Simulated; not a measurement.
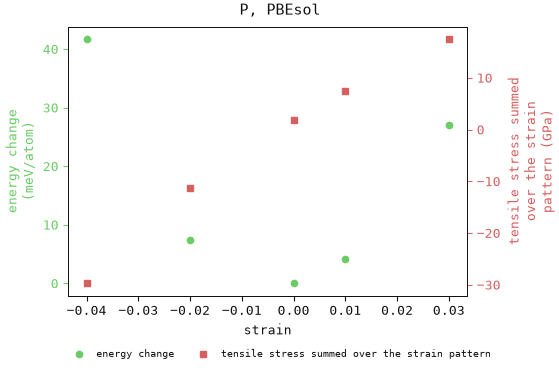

The plot gives the computed energy change and tensile stress summed over the strain pattern against strain for P, space group P4/mmm (No. 123).

The given structure:
```
CELL_PARAMETERS angstrom
2.43474 0.00000 0.00524
0.00000 2.43463 0.00000
-0.00990 0.00000 4.79295
ATOMIC_POSITIONS crystal
P 0.00000 0.00000 0.25000
P 0.00000 0.00000 0.75000
```

How it was computed, with an electronic-structure code: homogeneous strain of a crystal along one Voigt pattern with engineering shear, fractional coordinates fixed, by plane-wave density functional theory with PAW datasets, free energies less that of the undisturbed cell; scalar-relativistic. Level: PBEsol, no spin polarisation.

```tsv
setting	value
wave cutoff	420 eV
k mesh	24×24×12
occupations	Gaussian
smearing width	0.15 eV
k shift	(0, 0, 0) (mesh steps)
start	relaxed
strain pattern	(1, 1, 0, 0, 0, 0) (xx yy zz yz xz xy with engineering shear)
```

### Does the undistorted structure sit at the bottom of the curve?

Yes: the energy rises on both sides of the starting structure, which is therefore a minimum along this path.

### Read off the course of the tensile stress summed over the strain pattern.

It rises from −29.7 GPa at strain −0.04 to 17.6 GPa at 0.03, and changes sign near 0.00.

Run times: 5 of the runs behind this (PBEsol single point; inputs of 2 atoms) needed 23 to 51 s of wall time each (median 38 s), on one thread of Intel Xeon Platinum 8375C (Ice Lake). Launch command: `dft run input.yaml --threads 1 --pin off --max-ram 2560MiB --backend cpu --events-out ev --progress --plain --runs-dir out`. The hosts were shared, and the program was a development build.
